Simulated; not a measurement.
Consider YAl$_{3}$.

Space group Pm-3m. The cell comes from a database of computed structures, not from a measurement.

```xyz
4
Lattice="4.2400 0.0000 0.0000 0.0000 4.2400 0.0000 0.0000 0.0000 4.2400" Properties=species:S:1:pos:R:3 pbc="T T T"
Y     0.0000    0.0000    0.0000
Al    0.0000    2.1200    2.1200
Al    2.1200    2.1200    0.0000
Al    2.1200    0.0000    2.1200
```

Method: DFT PBE, scalar-relativistic, plane waves, PAW.

**What makes up the frontier states of this crystal?**

The calculation finds no gap at the Fermi level.
The states at the Fermi level: Al 3p (45 %), Y 4d (40 %) and Al 3s (10 %) by Löwdin projection on a minimal orbital set; in space Al about 75 % and Y about 25 %.

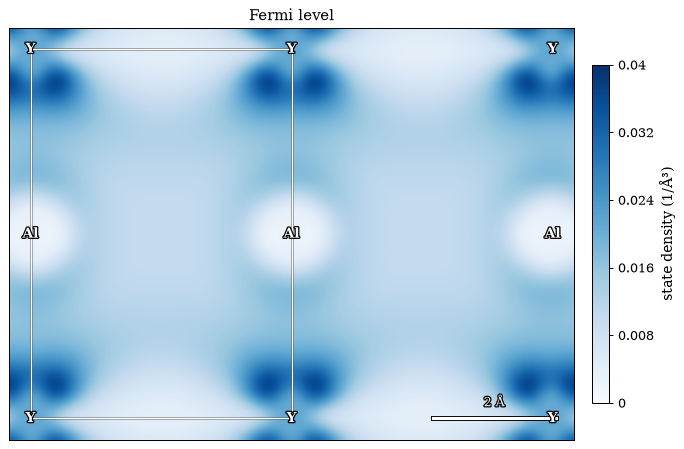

Computed densities of these states (window −0.25 to +0.25 eV about the Fermi level) on the (110) plane of the conventional cell.

In a PAW calculation such maps are meaningful between the atoms, not at the nuclei.

Run time: 4.9 s on 1 thread of Arm Neoverse N1 (shared host), peak memory 0.32 GiB.
